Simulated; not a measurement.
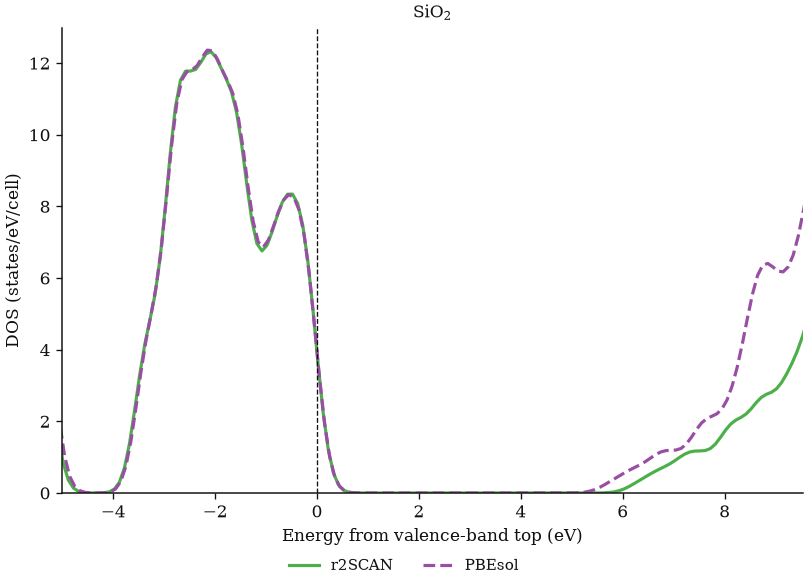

Total densities of states of SiO2, space group I4/mmm (No. 139), 12 atoms in the primitive cell (a = 8.944 Å, c = 5.224 Å (tetragonal axes)), by two methods on the same cell. The DOS curves are built from the levels of the k mesh with Gaussians 0.55 eV wide, which also blur the band edges; ripples of that width can come from the mesh. Each is counted from its own valence-band top.

> What changes from one method to the other?

r2SCAN gives a gap of 6.08 eV and PBEsol gives a gap of 5.53 eV.

Settings. r2SCAN: built-in PAW, no spin polarisation, no spin-orbit coupling, 6×6×6 k mesh, 500 eV cutoff, Fermi-Dirac smearing of 0.05 eV. PBEsol: built-in PAW, no spin polarisation, no spin-orbit coupling, 6×6×6 k mesh, 420 eV cutoff, Fermi-Dirac smearing of 0.05 eV.

Gaps are the smallest over all k points computed. The PAW data sets were made with another functional. LDA, GGA and most meta-GGA functionals understate gaps. The usual form of SiO2 is α-quartz.

Wall time of the runs with 12 atoms in the input: PBEsol band structure, 52 s; r2SCAN band structure, 71 s. They ran on 4 threads of Intel Xeon at 2.5 GHz (Skylake/Cascade Lake). The times give a sense of scale, and aren't a controlled comparison. The hosts were shared, and the program was a development build.
